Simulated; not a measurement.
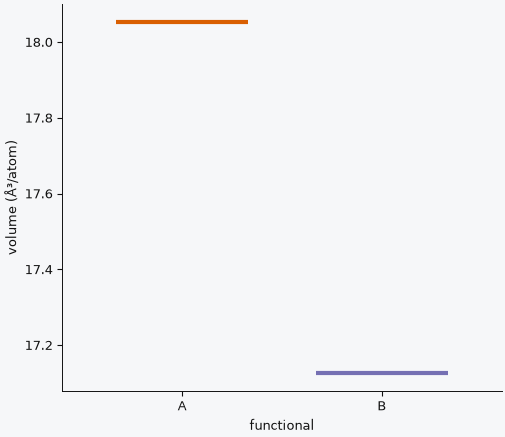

Plotted: volume by functional for YCu₂, space group Imma (No. 74). The labels are replaced by letters. In alphabetical order the cases are: PBE; PBEsol.

The cell holds 6 atoms.

Calculation: volume and cell lengths of one structure relaxed by several density functionals; plane waves with PAW datasets, Γ-centred k mesh. All runs: no spin polarisation.

occupations Gaussian; smearing width 0.1 eV.

The space group named is that of the starting cell.

Which letter stands for which functional?

A: PBE (18.1 Å³/atom); B: PBEsol (17.1 Å³/atom).

Time and hardware: of two of the runs behind this (inputs of 6 atoms), the shorter took 5.1 min of wall time and the longer 5.2 min, on one thread (processor not recorded). The program was a development build.
